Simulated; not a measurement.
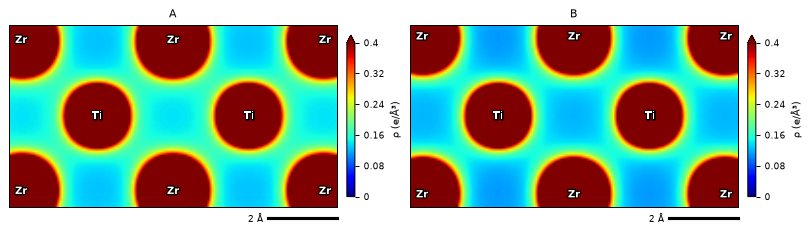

ZrTi. The valence charge density (pseudo) of two cells that differ in size and shape, on the (11̄0) plane of each (indices in the axes of the calculation cell), at one length scale and on one colour scale: B has 23.2 Å³ an atom and A 21.3.

Theory: DFT LDA, scalar-relativistic, plane waves, PAW.

The density is the valence pseudo-density of a PAW calculation; it isn't the true density close to the nuclei.

Q: What changes from the larger cell to the smaller?

A: From the larger cell to the smaller, the shortest Zr–Ti contact goes from 3.18 to 3.11 Å, and the density at its midpoint from 0.15 to 0.17 e/Å³; the pressure goes from −16 to −11 GPa.

Time and hardware: of two timed runs behind this (LDA single point), the shorter needed 26 s of wall time and the longer 31 s, on one thread of Arm Neoverse N1. Shared hosts; development build.
